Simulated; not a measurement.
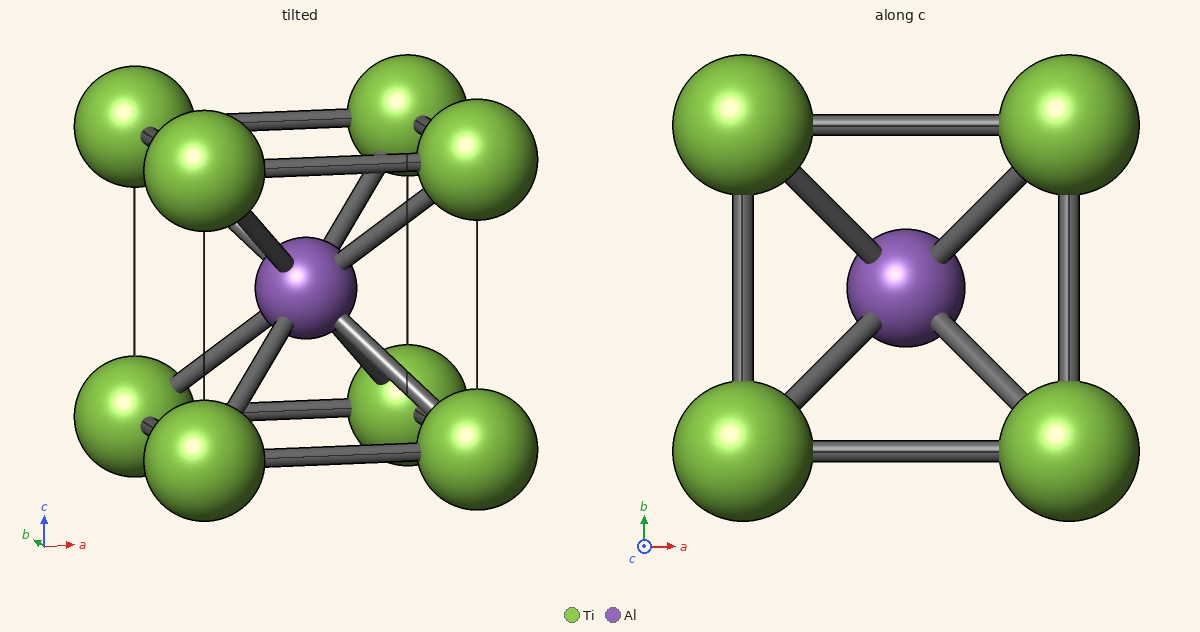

The image is a ball-and-stick drawing of a crystal, viewed slightly off an axis and along the c axis. The parallelepiped is the conventional unit cell. Cell: a = 2.925 Å, b = 2.925 Å, c = 3.052 Å, α = 90.00°, β = 90.00°, γ = 90.00°.

The solid is TiAl. Its lattice is primitive tetragonal, its space group P4/mmm (No. 123). One cell contains 1 Ti, 1 Al, 2 atoms in all. Coordination numbers (contacts within bonding distance): Ti 12 and Al 12. Some metal-metal contacts may not be counted.

Starting structure: a structure listed in the Materials Project. The cell was then strained or its atoms displaced on purpose. The program was used for an electronic-structure calculation on it.

At this level of theory the cell isn't at rest (compressed, at 27 GPa), so its distances can differ from those at equilibrium, the more so the softer the solid.

Timing: the LDA single point behind this (2 atoms in its input) took 9.2 s of wall time on one thread of Intel Xeon Platinum 8259CL (Skylake/Cascade Lake), with a peak memory of 0.43 GiB. The host was shared, and the program was a development build.
